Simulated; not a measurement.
**Nudged elastic band of Sr8O8F (part 1 of 2)**

System: Sr8O8F (defect cell, 17 atoms in the cell).
Method: DFT PBE, scalar-relativistic, plane waves, PAW, spin-polarised.

The structure derives from an entry of the Crystallography Open Database. One setting was made poor on purpose. It belongs to a series of runs on one base structure; here: band between the two ends.

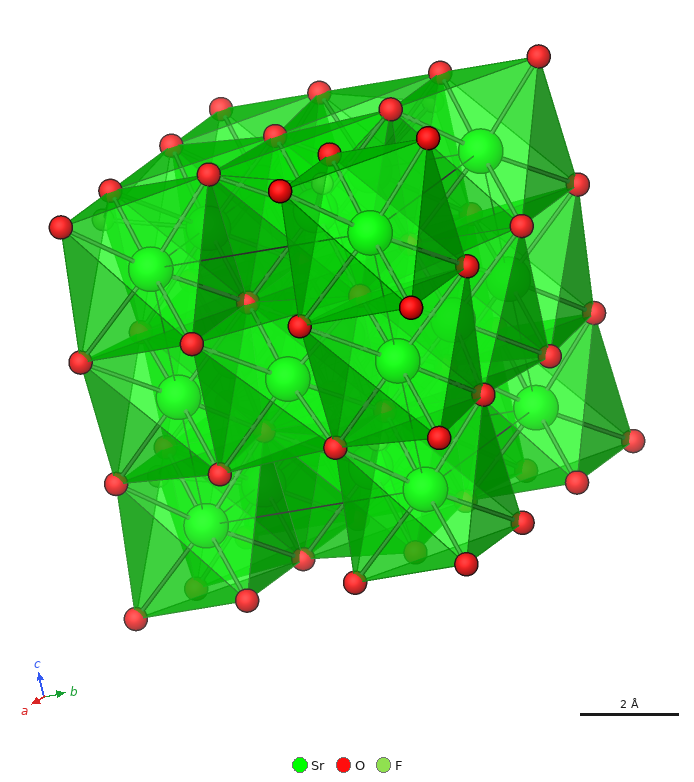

The starting structure (polyhedral view of the cell of the calculation, seen slightly off an axis; polyhedra are completed across the faces of the cell). An atom can appear more than once, as a periodic image.

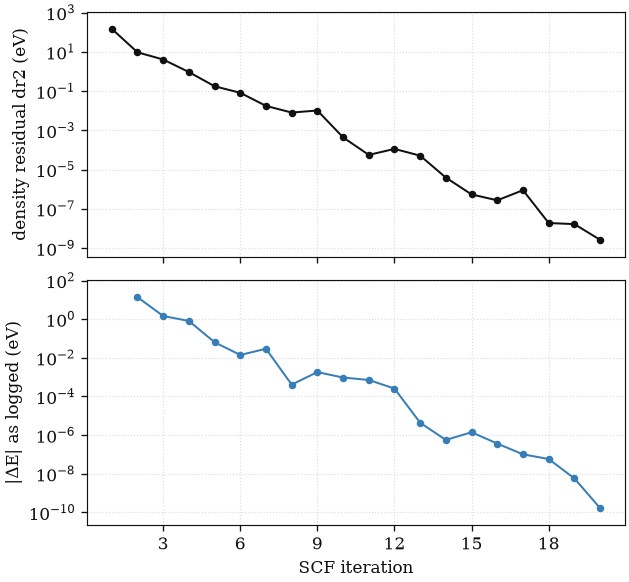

Convergence of the self-consistent field: density residual dr2 and size of the energy change against the SCF iteration. The residual falls unevenly and jumps up by a factor of two or more 2 times on the way down.

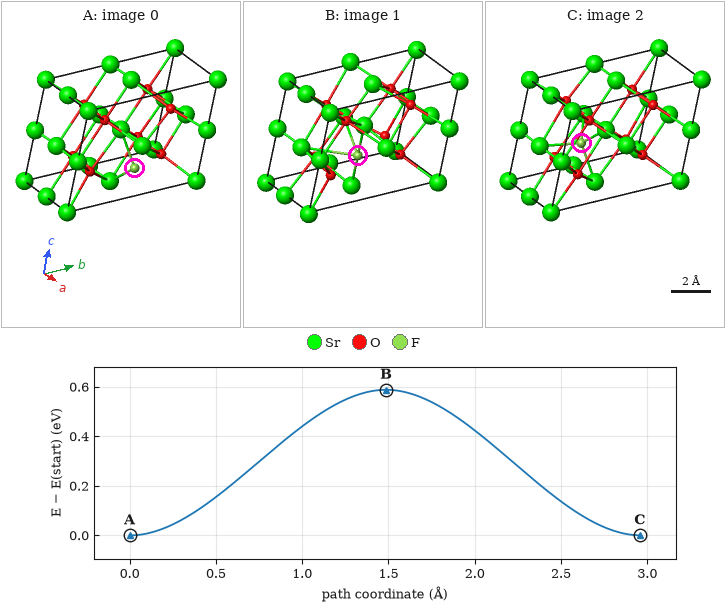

Images of the last band (counted from 0; ball-and-stick, reduced simulation cell, seen slightly off an axis), with the moving atom and its periodic copies ringed, above the energy along the path; the line is a cubic interpolation that uses the forces. The highest image is number 1, 0.588 eV above the start and 0.588 eV above the end (the climbing image); start and end have the same energy. The path is 2.96 Å long, and F17 moves most (2.55 Å). The band converged in 6 iterations.

These pictures come from the run below.

Input
```yaml
crystal:
  lattice:
    - [0.0, 5.1432, 5.1432]
    - [5.1432, 0.0, 5.1432]
    - [5.1432, 5.1432, 0.0]
  atoms:
    - { symbol: Sr, position: [-2.116e-05, 0.0004958, -0.00046808] }
    - { symbol: O, position: [0.25165043, 0.25209777, 0.24458814] }
    - { symbol: Sr, position: [-0.00010914, 0.0004132, 0.50049735] }
    - { symbol: O, position: [0.25165467, 0.25210441, 0.75217906] }
    - { symbol: Sr, position: [0.0077194, 0.49757963, -0.00232902] }
    - { symbol: O, position: [0.21119501, 0.76301774, 0.26306951], spin: 0.2 }
    - { symbol: Sr, position: [-3.296e-05, 0.49948263, 0.50056832] }
    - { symbol: O, position: [0.25165152, 0.74451013, 0.75217361] }
    - { symbol: Sr, position: [0.49691078, 0.00859664, -0.00243625] }
    - { symbol: O, position: [0.76262316, 0.21176928, 0.26297737], spin: 0.2 }
    - { symbol: Sr, position: [0.49919249, 0.00040979, 0.50049412] }
    - { symbol: O, position: [0.74404846, 0.25210446, 0.75217906] }
    - { symbol: Sr, position: [0.49700841, 0.49757472, -0.00233383] }
    - { symbol: O, position: [0.76270818, 0.76301367, 0.26306509], spin: 0.2 }
    - { symbol: Sr, position: [0.49689461, 0.4974561, 0.5087363] }
    - { symbol: O, position: [0.76260862, 0.7629104, 0.71186549], spin: 0.2 }
    - { symbol: F, position: [0.62449413, 0.62541524, 0.12556274], spin: 0.06 }
magnetization:
  spin_polarized: true
basis:
  ecutwfc: 420.0
kpoints:
  mp_grid: { grid: [2, 2, 2] }
hamiltonian:
  xc: pbe
scf:
  occupations: { method: fermi_dirac, width: 0.02 }
  lower_state_search: "off"
  max_iter: 85
neb:
  images: 1
  f_tol: 0.05
  max_iterations: 50
  order_check: false
  final_atoms:
    - { symbol: Sr, position: [8.131e-05, 0.00038557, -0.00070191] }
    - { symbol: O, position: [0.23756898, 0.23765024, 0.23756484] }
    - { symbol: Sr, position: [0.00014052, 0.00049285, 0.50080492] }
    - { symbol: O, position: [0.23734667, 0.23753485, 0.78824031] }
    - { symbol: Sr, position: [0.00040621, 0.50109859, -0.00032401] }
    - { symbol: O, position: [0.23691634, 0.7897752, 0.23694113] }
    - { symbol: Sr, position: [-0.00741482, 0.5035155, 0.50242338] }
    - { symbol: O, position: [0.2561216, 0.74862481, 0.74798396] }
    - { symbol: Sr, position: [0.50085949, 0.00072063, -0.00038236] }
    - { symbol: O, position: [0.789368, 0.2371036, 0.23698958] }
    - { symbol: Sr, position: [0.50302236, -0.00669246, 0.50228875] }
    - { symbol: O, position: [0.74836358, 0.25645111, 0.74793778] }
    - { symbol: Sr, position: [0.50347161, 0.50386632, -0.00909867] }
    - { symbol: O, position: [0.74847998, 0.74870259, 0.25547803] }
    - { symbol: Sr, position: [0.50359077, 0.50404322, 0.50283558] }
    - { symbol: O, position: [0.74848535, 0.74873612, 0.74805188] }
    - { symbol: F, position: [0.3761992, 0.37696019, 0.37415888] }
```

Run as:
```bash
dft run input.yaml --threads 2 --pin off --max-ram 5120MiB --backend cpu --events-out ev --progress --plain --runs-dir out
```

Log
```
Warning: neb: disabling space-group detection — the band's intermediate images generally break the endpoint symmetry, so no spatial operation reduces the k-mesh or symmetrises the density, except that a semilocal band can use its path's symmetry ahead of convergence; time reversal is kept, so that k and −k are solved as one point where they differ and the mesh holds both, and exact exchange and, on two spinor components, a DFT+U term hold to it where the run has them: on two components no moment then forms, and a state that bears one, which a typed moment (crystal.atoms[].spin; refused beside efield: under a hybrid functional) reaches, can lie lower, under hf by electronvolts; crystal.symmetry.detect: false (a key that needs symmetry detection or time reversal refuses this as the deck is read) with time_reversal: false beside it drops time reversal too
Engine: dft, aarch64-unknown-linux-gnu
Pseudopotentials: kind: paw
Pseudopotential: Sr, paw, valence charge 10, recommended cutoff 420 eV (normal), Sr.paw
Pseudopotential: O, paw, valence charge 6, recommended cutoff 420 eV (normal), O.paw
Pseudopotential: F, paw, valence charge 7, recommended cutoff 420 eV (normal), F.paw
Functional definition: PBE
  parameter kappa = 0.804
  parameter beta = 0.06672455060314922
  exchange = pbe_x(kappa = kappa, mu = beta*pi^2/3)
  correlation = pbe_c(beta = beta)
NEB image 0
Crystal: 17 atoms, lattice volume = 272.101 Å³
Basis set: ecut = 420 eV, 5209 PW (Γ), exchange–correlation on 100×100×100 points (8 copies of the dense FFT grid, shifted against one another)
Bands: 85, of which v1, the nominal top of the filled ones, is band 68 counted from 1 (67 counted from 0)
Symmetry: 1 space group operations
k-points: 8
Non-local potential: Sr, projectors of the file, l = 0: 3, l = 1: 2, l = 2: 2
Non-local potential: O, projectors of the file, l = 0: 2, l = 1: 2, l = 2: 1
Non-local potential: F, projectors of the file, l = 0: 2, l = 1: 2, l = 2: 1
PAW form: soft (Blöchl's): semilocal exchange-correlation on the pseudo side does not see the compensation charge
PAW one-centre angular grid: Sr, 110 points (default); XC on 64 Gauss nodes
PAW one-centre angular grid: O, 110 points (default); XC on 64 Gauss nodes
PAW one-centre angular grid: F, 110 points (default); XC on 64 Gauss nodes
Initial density: superposition of atomic densities (chi_scale 0.1, normalization cell, long waves kept (reshape's long-wave potential 0.12 eV rms))
Starting moments: Σ|m| = 0.86 μB on 5 of 17 sites
Initial wavefunctions: pseudopotential atomic-orbital guess
Functional: x = pbe(κ = 0.804, μ = 0.2195149727645171), c = pbe(β = 0.06672455060314922)
SCF iter   1: F=—  HF=-33739.079295 eV  |F-HF|=—  |Δ(HF+E_count)|=         —  Δρ=1.08e-1 (↑9.07e-2 ↓1.08e-1)  dr2=1.49e2  dr2_m=3.26e-1  M=0.985 μB ∫|m|=1.082 μB  β_m=0.30  ethr=3.10e-3  ⟨swp⟩=12.4  Hψ=8369  notcnv=0  defer=15
preconditioner: auto → Kerker (q_TF=auto, 2.427 Å⁻¹)  [metal: Δε(μ)=0.026 eV  Ē_g=14.566 eV  σ=0.020 eV  W_gap=0.31  n_scr=58 (ndim 8)  ℏωp=24.6 eV  f_vac=0.000  D(μ)=22.73/eV (n_scr^D=282)]
spin=Collinear: Kerker preconditioning applied to the charge; magnetization (m = ρ↑ − ρ↓) channel mixes plain (no charge-response kernel on spin).
SCF iter   2: F=—  HF=-33725.261315 eV  |F-HF|=—  |Δ(HF+E_count)|=    1.38e1  Δρ=2.99e-2 (↑2.58e-2 ↓2.99e-2)  dr2=9.50e0  dr2_m=8.86e-2  M=1.000 μB ∫|m|=1.064 μB  β_m=0.30  ethr=3.10e-3  ⟨swp⟩=4.0  Hψ=3912  notcnv=0  defer=133
preconditioner: auto → Resta (q_TF=auto, 2.427 Å⁻¹)  ε∞=3.7  [insulator: Δε(μ)=0.090 eV  Ē_g=14.856 eV  σ=0.020 eV  W_gap=0.76  n_scr=58 (ndim 8)  ℏωp=24.6 eV  f_vac=0.000  D(μ)=8.78/eV (n_scr^D=58)  ε∞_Penn≈3.7]
spin=Collinear: Resta preconditioning applied to the charge; magnetization (m = ρ↑ − ρ↓) channel mixes plain (no charge-response kernel on spin).
SCF iter   3: F=—  HF=-33723.797765 eV  |F-HF|=—  |Δ(HF+E_count)|=    1.46e0  Δρ=1.62e-2 (↑1.50e-2 ↓1.62e-2)  dr2=4.08e0  dr2_m=4.35e-2  M=1.000 μB ∫|m|=1.070 μB  β_m=0.30  ethr=3.10e-3  ⟨swp⟩=2.9  Hψ=2720  notcnv=0  defer=162
SCF iter   4: F=—  HF=-33722.989428 eV  |F-HF|=—  |Δ(HF+E_count)|=   8.08e-1  Δρ=7.71e-3 (↑7.71e-3 ↓7.12e-3)  dr2=9.39e-1  dr2_m=2.47e-2  M=1.000 μB ∫|m|=1.076 μB  β_m=0.30  ethr=3.02e-3  ⟨swp⟩=3.0  Hψ=2742  notcnv=0  defer=162
SCF iter   5: F=—  HF=-33722.925305 eV  |F-HF|=—  |Δ(HF+E_count)|=   6.41e-2  Δρ=5.56e-3 (↑5.13e-3 ↓5.56e-3)  dr2=1.77e-1  dr2_m=2.34e-2  M=1.000 μB ∫|m|=1.083 μB  β_m=0.30  ethr=6.95e-4  ⟨swp⟩=3.4  Hψ=2405  notcnv=0  defer=162
SCF iter   6: F=—  HF=-33722.939277 eV  |F-HF|=—  |Δ(HF+E_count)|=   1.40e-2  Δρ=4.07e-3 (↑3.75e-3 ↓4.07e-3)  dr2=8.21e-2  dr2_m=1.36e-2  M=1.000 μB ∫|m|=1.087 μB  β_m=0.30  ethr=1.31e-4  ⟨swp⟩=2.3  Hψ=1697  notcnv=0  defer=162
SCF iter   7: F=—  HF=-33722.968745 eV  |F-HF|=—  |Δ(HF+E_count)|=   2.95e-2  Δρ=2.72e-3 (↑1.50e-3 ↓2.72e-3)  dr2=1.77e-2  dr2_m=6.71e-3  M=1.000 μB ∫|m|=1.093 μB  β_m=0.30  ethr=6.08e-5  ⟨swp⟩=3.0  Hψ=2378  notcnv=0  defer=162
Mixer restart at iter 7: flushing history
spin-set hold released at iteration 7 (site moments contracting): the magnetisation degrees of freedom join the quasi-Newton model from the next iteration; the mixer history was flushed
SCF iter   8: F=—  HF=-33722.969156 eV  |F-HF|=—  |Δ(HF+E_count)|=   4.11e-4  Δρ=1.82e-3 (↑1.18e-3 ↓1.82e-3)  dr2=8.10e-3  dr2_m=3.97e-3  M=1.000 μB ∫|m|=1.098 μB  β_m=0.35  ethr=1.31e-5  ⟨swp⟩=2.0  Hψ=2616  notcnv=0  defer=162
SCF iter   9: F=—  HF=-33722.970976 eV  |F-HF|=—  |Δ(HF+E_count)|=   1.82e-3  Δρ=1.70e-3 (↑9.31e-4 ↓1.70e-3)  dr2=1.03e-2  dr2_m=2.66e-3  M=1.000 μB ∫|m|=1.102 μB  β_m=0.34  ethr=6.00e-6  ⟨swp⟩=2.0  Hψ=1644  notcnv=0  defer=162
SCF iter  10: F=—  HF=-33722.971930 eV  |F-HF|=—  |Δ(HF+E_count)|=   9.54e-4  Δρ=4.94e-4 (↑4.83e-4 ↓4.94e-4)  dr2=4.40e-4  dr2_m=4.68e-4  M=1.000 μB ∫|m|=1.108 μB  β_m=0.45  ethr=6.00e-6  ⟨swp⟩=2.1  Hψ=1510  notcnv=0  defer=162
SCF iter  11: F=—  HF=-33722.972643 eV  |F-HF|=—  |Δ(HF+E_count)|=   7.13e-4  Δρ=1.18e-4 (↑8.84e-5 ↓1.18e-4)  dr2=5.65e-5  dr2_m=1.25e-5  M=1.000 μB ∫|m|=1.115 μB  β_m=0.54  ethr=3.26e-7  ⟨swp⟩=2.0  Hψ=2184  notcnv=0  defer=162
SCF iter  12: F=—  HF=-33722.972386 eV  |F-HF|=—  |Δ(HF+E_count)|=   2.57e-4  Δρ=1.58e-4 (↑4.60e-5 ↓1.58e-4)  dr2=1.14e-4  dr2_m=1.23e-5  M=1.000 μB ∫|m|=1.117 μB  β_m=0.54  ethr=4.19e-8  ⟨swp⟩=2.0  Hψ=2069  notcnv=0  defer=162
SCF iter  13: F=—  HF=-33722.972391 eV  |F-HF|=—  |Δ(HF+E_count)|=   4.36e-6  Δρ=1.04e-4 (↑2.90e-5 ↓1.04e-4)  dr2=5.15e-5  dr2_m=5.05e-6  M=1.000 μB ∫|m|=1.117 μB  β_m=0.45  ethr=4.19e-8  ⟨swp⟩=2.0  Hψ=1723  notcnv=0  defer=162
SCF iter  14: F=—  HF=-33722.972391 eV  |F-HF|=—  |Δ(HF+E_count)|=   5.62e-7  Δρ=2.86e-5 (↑1.07e-5 ↓2.86e-5)  dr2=3.92e-6  dr2_m=3.94e-7  M=1.000 μB ∫|m|=1.117 μB  β_m=0.57  ethr=3.81e-8  ⟨swp⟩=1.4  Hψ=1205  notcnv=0  defer=162
SCF iter  15: F=—  HF=-33722.972393 eV  |F-HF|=—  |Δ(HF+E_count)|=   1.41e-6  Δρ=8.02e-6 (↑8.02e-6 ↓7.12e-6)  dr2=5.47e-7  dr2_m=3.77e-8  M=1.000 μB ∫|m|=1.118 μB  β_m=0.62  ethr=2.90e-9  ⟨swp⟩=2.0  Hψ=1573  notcnv=0  defer=162
SCF iter  16: F=—  HF=-33722.972393 eV  |F-HF|=—  |Δ(HF+E_count)|=   3.65e-7  Δρ=7.71e-6 (↑3.66e-6 ↓7.71e-6)  dr2=2.74e-7  dr2_m=2.47e-8  M=1.000 μB ∫|m|=1.118 μB  β_m=0.59  ethr=4.05e-10  ⟨swp⟩=2.0  Hψ=1962  notcnv=0  defer=162
SCF iter  17: F=—  HF=-33722.972393 eV  |F-HF|=—  |Δ(HF+E_count)|=   1.01e-7  Δρ=1.42e-5 (↑2.81e-6 ↓1.42e-5)  dr2=9.00e-7  dr2_m=9.33e-8  M=1.000 μB ∫|m|=1.118 μB  β_m=0.40  ethr=2.03e-10  ⟨swp⟩=2.0  Hψ=2033  notcnv=0  defer=162  recentre
iter 18 did not close the SCF: its close was put off for a magnetic moment that had not settled (scf_convergence_deferred on its scf_iter line)
SCF iter  18: F=-33722.972393 eV  HF=-33722.972393 eV  |F-HF|=5.65e-9  |Δ(HF+E_count)|=   5.81e-8  Δρ=1.94e-6 (↑8.96e-7 ↓1.94e-6)  dr2=1.91e-8  dr2_m=1.97e-9  M=1.000 μB ∫|m|=1.118 μB  β_m=0.44  ethr=7.41e-11  ⟨swp⟩=2.8  Hψ=4180  notcnv=0
iter 19 did not close the SCF: its close was put off for a magnetic moment that had not settled (scf_convergence_deferred on its scf_iter line)
SCF iter  19: F=-33722.972393 eV  HF=-33722.972393 eV  |F-HF|=1.13e-8  |Δ(HF+E_count)|=   5.75e-9  Δρ=1.90e-6 (↑5.72e-7 ↓1.90e-6)  dr2=1.68e-8  dr2_m=1.92e-9  M=1.000 μB ∫|m|=1.118 μB  β_m=0.38  ethr=1.41e-11  ⟨swp⟩=1.8  Hψ=3224  notcnv=0
SCF iter  20: F=-33722.972393 eV  HF=-33722.972393 eV  |F-HF|=3.78e-10  |Δ(HF+E_count)|=  1.67e-10  Δρ=7.19e-7 (↑3.84e-7 ↓7.19e-7)  dr2=2.67e-9  dr2_m=2.70e-10  M=1.000 μB ∫|m|=1.118 μB  ethr=1.25e-11  ⟨swp⟩=2.0  Hψ=3056  notcnv=0
SCF 1 converged in 20 iterations: F = -33722.972393 eV  dr2 = 2.67e-9
  greatest PAW one-centre occupation: 0.987 electrons in one spin orbital (limit 2), on the Sr atom at site 0 (counted from 0), in its partial waves of l = 0
NSCF: frozen V_eff on 8 k-points
[...]
NEB image 2
preconditioner: auto → Kerker (q_TF=auto, 2.427 Å⁻¹)  [metal: Δε(μ)=0.007 eV  Ē_g=14.546 eV  σ=0.020 eV  W_gap=0.09  n_scr=58 (ndim 8)  ℏωp=24.6 eV  f_vac=0.000  D(μ)=21.54/eV (n_scr^D=258)]
spin=Collinear: Kerker preconditioning applied to the charge; magnetization (m = ρ↑ − ρ↓) channel mixes plain (no charge-response kernel on spin).
Mixer restart at iter 6: flushing history
spin-set hold released at iteration 6 (site moments contracting): the magnetisation degrees of freedom join the quasi-Newton model from the next iteration; the mixer history was flushed
preconditioner: auto → Resta (q_TF=auto, 2.427 Å⁻¹)  ε∞=3.7  [insulator: Δε(μ)=0.145 eV  Ē_g=14.967 eV  σ=0.020 eV  W_gap=0.84  n_scr=58 (ndim 8)  ℏωp=24.6 eV  f_vac=0.000  D(μ)=5.79/eV (n_scr^D=26)  ε∞_Penn≈3.7]
spin=Collinear: Resta preconditioning applied to the charge; magnetization (m = ρ↑ − ρ↓) channel mixes plain (no charge-response kernel on spin).
NSCF: frozen V_eff on 8 k-points
NEB end point (image 0): max|allowed force component| = 2.302e-3 eV/Å (the criterion of neb.relax_end_points is 1.000e-2)
NEB end point (image 2): max|allowed force component| = 2.131e-2 eV/Å (the criterion of neb.relax_end_points is 1.000e-2)
```

Time and hardware: the PBE path search behind this (17 atoms in its input) took 1.7 min (wall time) on 2 threads of Arm Neoverse V2, with a peak memory of 0.99 GiB. The host was shared, and the program was a development build.
